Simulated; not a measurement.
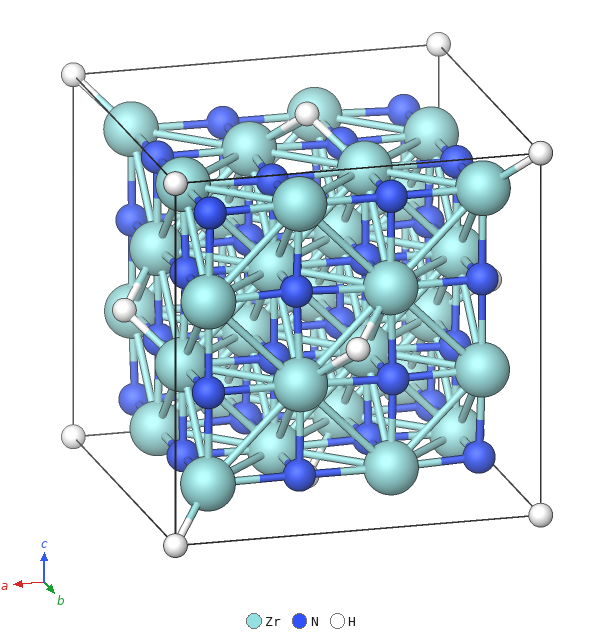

An orthographic ball-and-stick view of the structure, from a general direction. The conventional unit cell is outlined; an atom on or near a face, edge or corner is repeated at each equivalent position. Cell: a = 9.189 Å, b = 9.189 Å, c = 9.189 Å, α = 90.00°, β = 90.00°, γ = 90.00°.

The stoichiometry is Zr₈HN₈. Its lattice is face-centred cubic, its space group F-43m (No. 216). Content of the cell: 32 Zr, 4 H, 32 N (Z = 4). By contacts within bonding range, the coordination numbers are Zr 18 to 19 (mean 18.5), H 4 and N 6.

The initial geometry was a structure listed in the Materials Project, repeated into a supercell with a point defect put in. Later steps of the study changed the cell or its atoms. The atoms were relaxed in a fixed cell with the program, DFT PBE, scalar-relativistic, plane waves, PAW.

The PBE relaxation behind this (17 atoms in its input) took 2.8 min (wall time) on 4 threads of Arm Neoverse N1, with a peak memory of 0.99 GiB. The host was shared, and the program was a development build.
